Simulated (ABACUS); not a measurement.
## MoTe2: single-point calculation (part 2 of 2)

MoTe2 (6 atoms in the cell); Kohn-Sham DFT of a periodic cell, PBEsol, PseudoDojo NC SR 0.4.1 PBEsol standard (ABACUS 3.10.1); cutoff 1129.27 eV, 4×8×1 k-mesh, fermi-dirac of 0.05 eV. The structure derives from a Materials Project entry. The run did not end well.

Geometry of the input (Å; fractional positions):
```
6.3616  0.0000  0.0000
0.0000  3.4804  0.0000
-0.0857  0.0000  36.1759
Te 0.4293  0.7500  0.5407
Te 0.5707  0.2500  0.4593
Te 0.9208  0.2500  0.5565
Te 0.0792  0.7500  0.4435
Mo 0.1813  0.2500  0.4975
Mo 0.8187  0.7500  0.5025
```

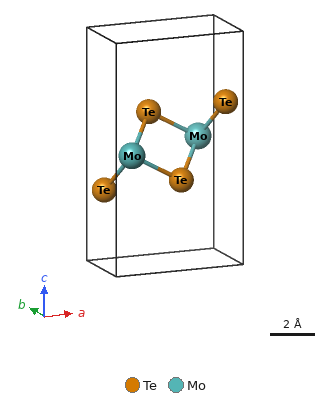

The input geometry (ball-and-stick view of the cell of the calculation, with the vacuum cut short, seen slightly off an axis). An atom can appear more than once, as a periodic image.

What the program printed, continued:
```
 -------------------------------------------
 SELF-CONSISTENT
 -------------------------------------------
                                 init_chg = atomic

 PW ALGORITHM --------------- ION=   1  ELEC=   1--------------------------------

 Notice: Threshold on eigenvalues was too large.
 hsover_error=0.92 > DRHO=0.434246
 Origin diag ethr = 0.01
 New diag ethr = 0.000472006

 Density error is 0.43487843613
                          Error Threshold = 0.000472006231028
----------------------------------------------------------
     Energy           Rydberg                 eV
----------------------------------------------------------
 E_KohnSham     -1118.4750264453     -15217.6334303569
 E_Harris       -1124.7813202680     -15303.4349596081
 E_Fermi        -0.1213349943        -1.6508472890
----------------------------------------------------------

 PW ALGORITHM --------------- ION=   1  ELEC=   2--------------------------------

 Density error is 2.6369721746
                          Error Threshold = 0.000472693952315
----------------------------------------------------------
     Energy           Rydberg                 eV
----------------------------------------------------------
 E_KohnSham     -1118.2394568022     -15214.4283409342
 E_Harris       -1054.6456021535     -14349.1895599289
 E_Fermi        -0.1815543722        -2.4701739587
----------------------------------------------------------

 PW ALGORITHM --------------- ION=   1  ELEC=   3--------------------------------

 Density error is 0.256355803648
                          Error Threshold = 0.000472693952315
----------------------------------------------------------
     Energy           Rydberg                 eV
----------------------------------------------------------
 E_KohnSham     -1118.6187468677     -15219.5888470198
 E_Harris       -1133.3864213206     -15420.5133657884
 E_Fermi        -0.1055692651        -1.4363435392
----------------------------------------------------------

 PW ALGORITHM --------------- ION=   1  ELEC=   4--------------------------------

 Density error is 0.00702358343291
                          Error Threshold = 0.000278647612661
----------------------------------------------------------
     Energy           Rydberg                 eV
----------------------------------------------------------
 E_KohnSham     -1118.6363294580     -15219.8280704342
 E_Harris       -1118.5154616723     -15218.1835798435
 E_Fermi        -0.1215333139        -1.6535455656
----------------------------------------------------------

 PW ALGORITHM --------------- ION=   1  ELEC=   5--------------------------------

 Density error is 0.000528164003838
                          Error Threshold = 7.63432981838e-06
----------------------------------------------------------
     Energy           Rydberg                 eV
----------------------------------------------------------
 E_KohnSham     -1118.6373163451     -15219.8414977215
 E_Harris       -1116.3137800785     -15188.2281649861
 E_Fermi        -0.1209117849        -1.6450892297
----------------------------------------------------------

 PW ALGORITHM --------------- ION=   1  ELEC=   6--------------------------------

 Density error is 0.000231105262126
                          Error Threshold = 5.74091308519e-07
----------------------------------------------------------
     Energy           Rydberg                 eV
----------------------------------------------------------
 E_KohnSham     -1118.6373305078     -15219.8416904158
 E_Harris       -1117.0398141720     -15198.1063655997
 E_Fermi        -0.1173002130        -1.5959512739
----------------------------------------------------------

 PW ALGORITHM --------------- ION=   1  ELEC=   7--------------------------------

 Density error is 0.000156759277565
                          Error Threshold = 2.51201371876e-07
----------------------------------------------------------
     Energy           Rydberg                 eV
----------------------------------------------------------
 E_KohnSham     -1118.6373192806     -15219.8415376617
 E_Harris       -1117.3505301707     -15202.3338736423
 E_Fermi        -0.1154287321        -1.5704884700
----------------------------------------------------------

 PW ALGORITHM --------------- ION=   1  ELEC=   8--------------------------------

 Density error is 7.9521115258e-05
                          Error Threshold = 1.70390519092e-07
----------------------------------------------------------
     Energy           Rydberg                 eV
----------------------------------------------------------
 E_KohnSham     -1118.6373231615     -15219.8415904634
 E_Harris       -1117.7128131619     -15207.2629866114
 E_Fermi        -0.1126980187        -1.5333352074
----------------------------------------------------------

 PW ALGORITHM --------------- ION=   1  ELEC=   9--------------------------------

 Density error is 3.42053258094e-05
                          Error Threshold = 8.64359948456e-08
----------------------------------------------------------
     Energy           Rydberg                 eV
----------------------------------------------------------
 E_KohnSham     -1118.6373509698     -15219.8419688150
 E_Harris       -1118.0197278254     -15211.4387748348
 E_Fermi        -0.1101579331        -1.4987755706
----------------------------------------------------------

 PW ALGORITHM --------------- ION=   1  ELEC=  10--------------------------------

 Density error is 1.12630001029e-05
                          Error Threshold = 3.71797019667e-08
----------------------------------------------------------
     Energy           Rydberg                 eV
----------------------------------------------------------
 E_KohnSham     -1118.6373709644     -15219.8422408561
 E_Harris       -1118.2985701055     -15215.2326186869
 E_Fermi        -0.1078665609        -1.4675998525
----------------------------------------------------------

 PW ALGORITHM --------------- ION=   1  ELEC=  11--------------------------------

 Density error is 4.67325948349e-06
                          Error Threshold = 1.22423914162e-08
----------------------------------------------------------
     Energy           Rydberg                 eV
----------------------------------------------------------
 E_KohnSham     -1118.6373822999     -15219.8423950834
 E_Harris       -1118.4245022986     -15216.9460140747
 E_Fermi        -0.1067621577        -1.4525736752
----------------------------------------------------------

 PW ALGORITHM --------------- ION=   1  ELEC=  12--------------------------------

 Density error is 1.67782472966e-06
                          Error Threshold = 5.07962987336e-09
----------------------------------------------------------
     Energy           Rydberg                 eV
----------------------------------------------------------
 E_KohnSham     -1118.6373900305     -15219.8425002629
 E_Harris       -1118.5183026509     -15218.2222333412
 E_Fermi        -0.1059171849        -1.4410772311
----------------------------------------------------------

 PW ALGORITHM --------------- ION=   1  ELEC=  13--------------------------------

 Density error is 5.53787717912e-07
                          Error Threshold = 1.82372253224e-09
----------------------------------------------------------
     Energy           Rydberg                 eV
----------------------------------------------------------
 E_KohnSham     -1118.6373937427     -15219.8425507702
 E_Harris       -1118.5785692204     -15219.0422020852
 E_Fermi        -0.1053986554        -1.4340222753
----------------------------------------------------------

 PW ALGORITHM --------------- ION=   1  ELEC=  14--------------------------------

 Density error is 1.62129896453e-07
                          Error Threshold = 6.01943171644e-10
----------------------------------------------------------
     Energy           Rydberg                 eV
----------------------------------------------------------
 E_KohnSham     -1118.6373948202     -15219.8425654301
 E_Harris       -1118.6126472020     -15219.5058568106
 E_Fermi        -0.1050673322        -1.4295143910
----------------------------------------------------------

 PW ALGORITHM --------------- ION=   1  ELEC=  15--------------------------------

 Density error is 7.15502349283e-08
                          Error Threshold = 1.76228148319e-10
----------------------------------------------------------
     Energy           Rydberg                 eV
----------------------------------------------------------
 E_KohnSham     -1118.6373955090     -15219.8425748021
 E_Harris       -1118.6209693656     -15219.6190856558
 E_Fermi        -0.1050101188        -1.4287359636
----------------------------------------------------------
```

Standard output:
```
ABACUS v3.10.1

               Atomic-orbital Based Ab-initio Computation at UStc

%%%%%%%%%%%%%%%%%%%%%%%%%%%%%%%%%%%%%%%%%%%%%%%%%%%%%%%%%%%%%%%%%%%%%%%%%%%%%%%%%%%%%%%%%%%%%%%%%%%%%%%%%
 Warning: the number of valence electrons in pseudopotential > 6 for Te: [Kr] 4d10 5s2 5p4
 Warning: the number of valence electrons in pseudopotential > 6 for Mo: [Kr] 4d5 5s1
 Pseudopotentials with additional electrons can yield (more) accurate outcomes, but may be less efficient.
 If you're confident that your chosen pseudopotential is appropriate, you can safely ignore this warning.
%%%%%%%%%%%%%%%%%%%%%%%%%%%%%%%%%%%%%%%%%%%%%%%%%%%%%%%%%%%%%%%%%%%%%%%%%%%%%%%%%%%%%%%%%%%%%%%%%%%%%%%%%

 UNIFORM GRID DIM        : 72 * 40 * 400
 UNIFORM GRID DIM(BIG)   : 72 * 40 * 400
 ---------------------------------------------------------
 Self-consistent calculations for electrons
 ---------------------------------------------------------
 SPIN    KPOINTS         PROCESSORS  THREADS
 1       15              4           4
 ---------------------------------------------------------
 Use plane wave basis
 ---------------------------------------------------------
 ELEMENT NATOM       XC
 Te      4
 Mo      2
 ---------------------------------------------------------
 Initial plane wave basis and FFT box
 ---------------------------------------------------------
 -------------------------------------------
 SELF-CONSISTENT :
 -------------------------------------------
 START CHARGE      : atomic
 ITER       ETOT/eV          EDIFF/eV         DRHO
 DA1     -1.52176334e+04   0.00000000e+00   4.3488e-01
 DA2     -1.52144283e+04   3.20508942e+00   2.6370e+00
 DA3     -1.52195888e+04  -5.16050609e+00   2.5636e-01
 DA4     -1.52198281e+04  -2.39223414e-01   7.0236e-03
 DA5     -1.52198415e+04  -1.34272873e-02   5.2816e-04
 DA6     -1.52198417e+04  -1.92694281e-04   2.3111e-04
 DA7     -1.52198415e+04   1.52754079e-04   1.5676e-04
 DA8     -1.52198416e+04  -5.28016737e-05   7.9521e-05
 DA9     -1.52198420e+04  -3.78351617e-04   3.4205e-05
 DA10    -1.52198422e+04  -2.72041065e-04   1.1263e-05
 DA11    -1.52198424e+04  -1.54227380e-04   4.6733e-06
 DA12    -1.52198425e+04  -1.05179407e-04   1.6778e-06
 DA13    -1.52198426e+04  -5.05073528e-05   5.5379e-07
 DA14    -1.52198426e+04  -1.46599103e-05   1.6213e-07
 DA15    -1.52198426e+04  -9.37194372e-06   7.1550e-08

===================================================================================
=   BAD TERMINATION OF ONE OF YOUR APPLICATION PROCESSES
=   PID 929931 RUNNING AT gd-box-zl-0
=   EXIT CODE: 15
=   CLEANING UP REMAINING PROCESSES
=   YOU CAN IGNORE THE BELOW CLEANUP MESSAGES
===================================================================================
YOUR APPLICATION TERMINATED WITH THE EXIT STRING: Terminated (signal 15)
This typically refers to a problem with your application.
Please see the FAQ page for debugging suggestions
```

What the run reported:

| quantity | value |
| --- | --- |
| outcome | stopped at the time limit |
| space group (tolerance 0.01 Å) | P2₁/m (11) |
| electrons treated | 92 |
| free energy | −15219.8426 eV |
| Fermi energy | −1.429 eV |

The run was cut off by its time limit, so the output is incomplete. Further notes kept with the run: time limit reached.
